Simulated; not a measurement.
V$_{5}$Mo

Input

```
crystal:
  lattice:
    - [4.2769396934, 0.0, 0.0]
    - [-2.1384698467, 3.703938425, 0.0]
    - [0.0, 0.0, 5.2381599548]
  atoms:
    - { symbol: Mo, position: [0.0, 0.0, 0.0] }
    - { symbol: V, position: [0.6666666667, 0.3333333333, 0.3333333333] }
    - { symbol: V, position: [0.3333333333, 0.6666666667, 0.1666666667] }
    - { symbol: V, position: [1.0, 0.0, 0.5] }
    - { symbol: V, position: [0.6666666667, 0.3333333333, 0.8333333333] }
    - { symbol: V, position: [0.3333333333, 0.6666666667, 0.6666666667] }
basis:
  ecutwfc: 420
kpoints:
  mp_grid: { grid: [12, 12, 8] }
hamiltonian:
  xc: pbe
scf:
  occupations: { method: gaussian, width: 0.1 }
output:
  forces: true
  stress: true
  eigenvalues: true
  populations: true
  write_density: true
  write_potential: true
  elf: true
  volumetric_format: npy
relax:
  adjacent_minimum: "off"
  f_tol: 0.01
  max_steps: 45
  cell: { stress_tol: 0.05 }
```

Launched as:

```sh
dft run input.yaml --threads 2 --pin off --max-ram 5120MiB --backend cpu --events-out ev --progress --plain --runs-dir out
```

Below, planes, directions and counts refer to the conventional cell (a = 4.28 Å, b = 4.28 Å, c = 5.24 Å, α = 90.00°, β = 90.00°, γ = 120.00°).

The fields are those of the relaxed geometry.

Space group P-3m1; computed without spin polarisation.

These are results of DFT PBE, scalar-relativistic, plane waves, PAW, not measurements.

**What will maps of the valence pseudo-density and electron localisation function show?**

V–Mo (2.62 Å): the density is about 0.36 e/Å³ at the midpoint; the ELF is about 0.25 at the midpoint; no localised pair shows between them.

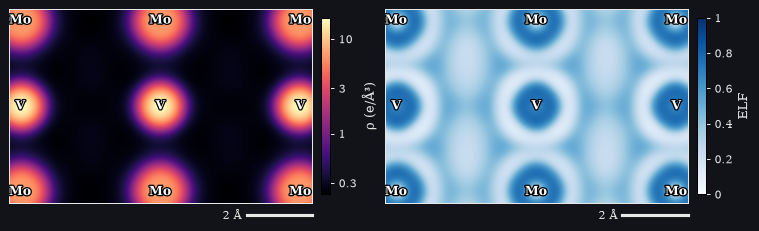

Computed valence pseudo-density and electron localisation function on the (010) plane of the conventional cell, in this order. 

In a PAW calculation such maps are meaningful between the atoms, not at the nuclei.

A run of the PBE cell relaxation behind this (6 atoms in its input) needed 2.3 min (wall time) on 2 threads of Intel Xeon at 2.7 GHz, with a peak memory of 0.71 GiB. The host was shared, so the time is rough. The program was a development build.
